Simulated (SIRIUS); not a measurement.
System: Ti (space group P6_3/mmc).

How it was computed, with SIRIUS 7.12.0: all-electron LAPW DFT, no spin polarisation; energies at scaled volumes of the given cell, shape and fractions fixed, counted from the fit's minimum, third-order Birch-Murnaghan fit. All runs: no spin polarisation.

```csv
setting,value
k mesh,10×10×6
occupations,Fermi–Dirac
smearing width,0.05 eV
potentials,all electron FP LAPW
```

What does the calculation give for the energy against volume, with one curve for each functional? The cases: AM05; PBEsol.

The fitted equilibrium volumes, smallest first, are PBEsol 16.729, AM05 16.765 Å³/atom. The fitted bulk moduli, smallest first, are AM05 119.0, PBEsol 120.7 GPa.

AM05:
```csv
volume (Å³/atom),energy (meV/atom)
16.58,0.79
16.93,0.61
17.28,5.64
17.64,15.49
17.99,29.55
18.34,47.58
18.69,69.04
```

PBEsol:
```csv
volume (Å³/atom),energy (meV/atom)
16.58,0.52
16.93,0.91
17.28,6.54
17.64,17.02
17.99,31.71
18.34,50.39
18.69,72.51
```

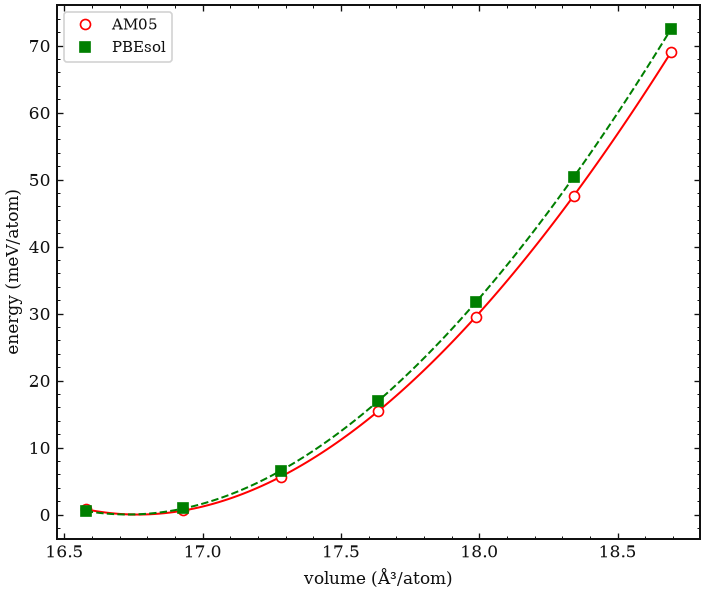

Keep in mind: the atomic fractions, and in a volume scan the shape, are frozen while scaling, which makes layered, chain and framework solids too stiff.

Wall times with 2 atoms in the input: AM05 equation of state, 4.2 min on one thread of Arm Neoverse V2; PBEsol equation of state, 5 min on one thread of Arm Neoverse V1. The times give a sense of scale, and aren't a controlled comparison. The hosts were shared with other jobs.
